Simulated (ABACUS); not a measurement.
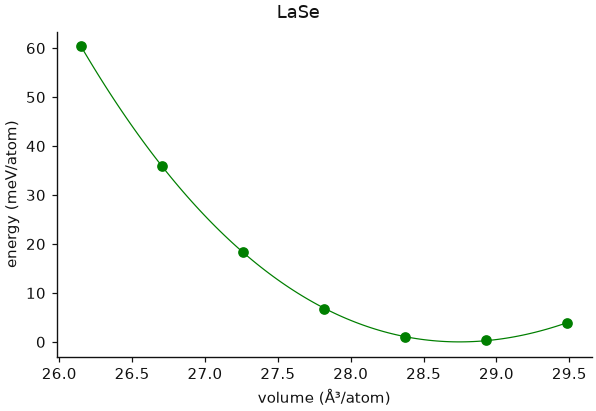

The picture above shows the energy against volume for LaSe, space group Fm-3m (No. 225).

The given structure:
```
CELL_PARAMETERS angstrom
0.00000 3.03000 3.03000
3.03000 0.00000 3.03000
3.03000 3.03000 0.00000
ATOMIC_POSITIONS crystal
La 0.00000 0.00000 0.00000
Se 0.50000 0.50000 0.50000
```

Computed with ABACUS 3.10.1: DFT in plane waves or numerical atomic orbitals with pseudopotentials, no spin polarisation; energies at scaled volumes of the given cell, shape and fractions fixed, counted from the fit's minimum, third-order Birch-Murnaghan fit. Level: PBE.

```
         setting                                value
          k mesh                                8×8×8
     occupations                          Fermi–Dirac
  smearing width                              0.05 eV
      potentials  PseudoDojo NC SR 0.4.1 PBE standard
     wave cutoff                              1510 eV
  density cutoff                              6041 eV
program settings                            basis DZP
```

This calculation gives: equilibrium volume 28.75 Å³/atom and bulk modulus 69.3 GPa.

Now La is replaced by Mg on all its sites, which gives MgSe in the same structure. The second calculation uses wave cutoff 1360.569 eV. What happens?

The equilibrium volume falls from 28.75 to 21.18 Å³/atom (−26 %) and the bulk modulus falls from 69.3 to 60.5 GPa (−13 %).

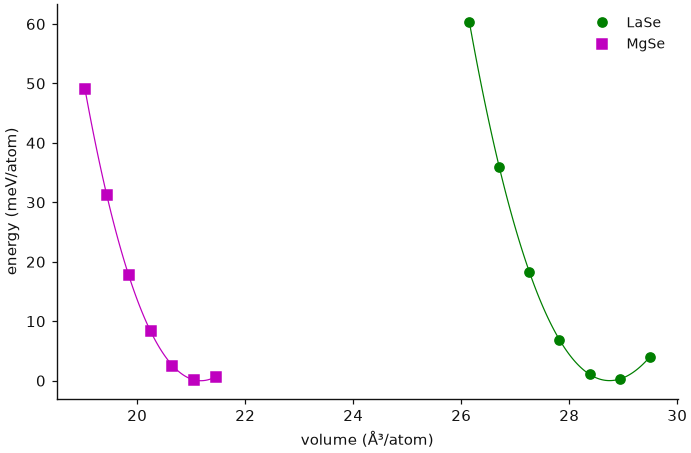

The two results together.

For both, limits of the calculation: home made orbitals.

V0 and the bulk modulus come from third-order Birch–Murnaghan fits.

Cost: 16 timed runs behind this (PBE equation of state; inputs of 2 atoms) took 3.3 to 48 s of wall time each (median 6.4 s), on 4 MPI ranks of AMD EPYC 7B13 (Zen 3). Launch command: `OMP_NUM_THREADS=1 mpirun -np 4 abacus > log`. The hosts were shared, so the times are rough.
